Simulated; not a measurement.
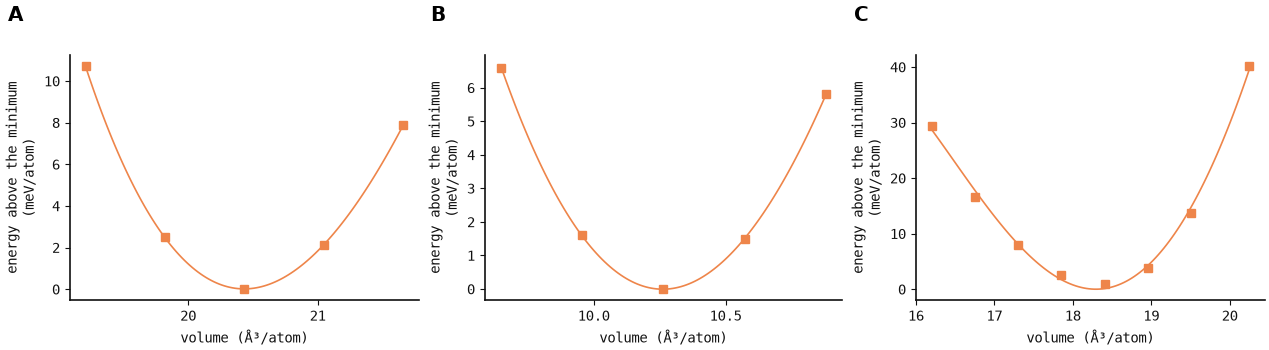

Each panel shows the energy above the minimum against volume for one of these solids: BPO₄, I-4 (No. 82); Ga₂S₃, Cc (No. 9); SiO₂, I4/mmm (No. 139).

Method: third-order Birch-Murnaghan fit to density functional energies at scaled volumes of the given relaxed cell, shape and atoms relaxed at each volume (as far as symmetry leaves them free); energies count from the fitted minimum; plane waves with PAW datasets, Γ-centred k mesh. Level: LDA, no spin polarisation.

> Match the panels to the solids.

A is Ga₂S₃ (energy above the minimum from 0.0 meV/atom to 10.7 meV/atom, V0 20.43 Å³/atom, B0 39.8 GPa); B is BPO₄ (energy above the minimum from 0.0 meV/atom to 6.6 meV/atom, V0 10.26 Å³/atom, B0 53.7 GPa); C is SiO₂ (energy above the minimum from 1.0 meV/atom to 40.1 meV/atom, V0 18.29 Å³/atom, B0 54.2 GPa).

For SiO₂, limits of the calculation: poor fit; pressure derivative unusual; xc potential rough in thin density.

Timing: 18 of the runs behind this (inputs of 6 to 24 atoms) took 31 s to 4 min of wall time each (median 1.8 min), on 2 to 4 threads of various AMD EPYC, Arm Neoverse and Intel Xeon processors. The hosts were shared, and the program was a development build.
